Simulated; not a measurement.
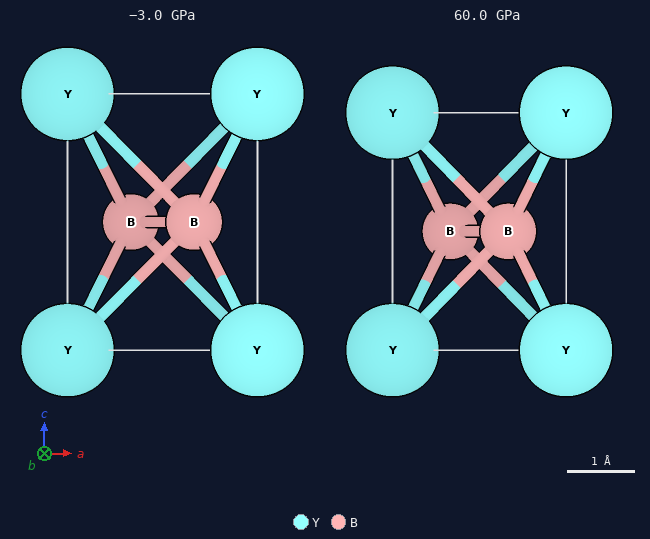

Solid YB$_{2}$ (set up in P6/mmm), relaxed (cell and atoms) at several target pressures. The picture shows the first and the last member. A ball-and-stick model of the cell of the calculation, seen along the b axis.

Computed with an electronic-structure code: DFT PBEsol, scalar-relativistic, plane waves, PAW. Settings: plane-wave cutoff 420 eV; k-point mesh 15 × 15 × 12; occupations gaussian; smearing width 0.1 eV; no spin polarisation; cell and atoms relaxed; force threshold 0.008 eV/Å.

| pressure (GPa) | volume (Å³/atom) | a (Å) | c (Å) |
| --- | --- | --- | --- |
| −3.0 | 12.041 | 3.293 | 3.848 |
| 0.0 | 11.828 | 3.273 | 3.826 |
| 3.0 | 11.629 | 3.254 | 3.805 |
| 8.0 | 11.332 | 3.226 | 3.773 |
| 15.0 | ? | ? | ? |
| 30.0 | 10.300 | 3.120 | 3.666 |
| 60.0 | 9.321 | 3.009 | 3.567 |

**Fill in the missing row.**

Murnaghan's form V = V₀(1 + B′P/B₀)^(−1/B′), with V₀ = 11.828 Å³ from the row at zero pressure, fits the other rows with B₀ = 176 GPa and B′ = 2.85 (largest miss 0.006 Å³). At 15.0 GPa it gives 11.828 × (1 + 2.85 × 15.0/176)^(−1/2.85) = 10.959 Å³ per atom. The calculation gives 10.966 Å³/atom (a = 3.189 Å, c = 3.735 Å). The estimate is 0.007 Å³/atom too low. From the first member to the last: Y–Y 3.293 → 3.009 Å, Y–Y 3.848 → 3.567 Å, B–Y 2.705 → 2.490 Å.

The whole series:

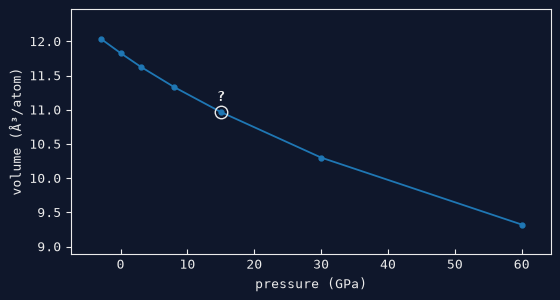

Run times: 7 of the runs behind this (inputs of 3 atoms) needed 32 to 49 s of wall time each (median 38 s), on one thread (processor not recorded). Of these: PBEsol cell relaxation, 32 s. The program was a development build.
